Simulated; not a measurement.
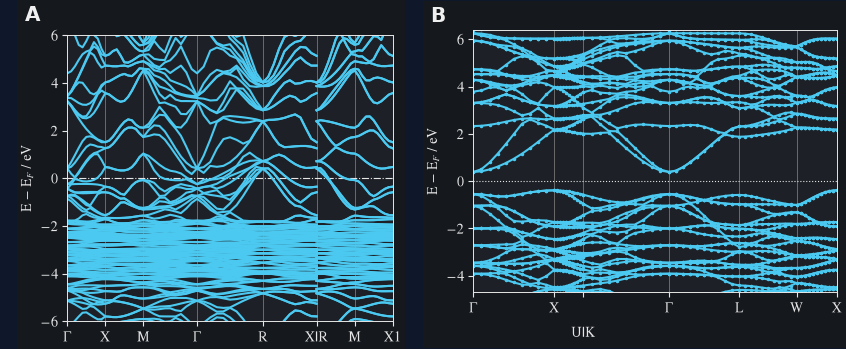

Two computed band structures (energies from the Fermi level, put mid-gap where there is a gap).

### Match each plot to its system.
1. Hf₃N₄, space group Fd-3m (No. 227), 14 atoms in the cell; PBEsol, the program
2. AlCu₄, space group P2_13 (No. 198), 20 atoms in the cell; PBEsol, the program

A is 2 (AlCu₄: metal, path Γ–X–M–Γ–R–X|R–M–X1); B is 1 (Hf₃N₄: gap 0.8 eV, path Γ–X–U|K–Γ–L–W–X).

Cost: of two timed runs behind this (PBEsol single point), the shorter needed 20 s of wall time and the longer 2.5 min, on 4 threads of virtual AMD Turin (Zen 5). Shared hosts; development build.
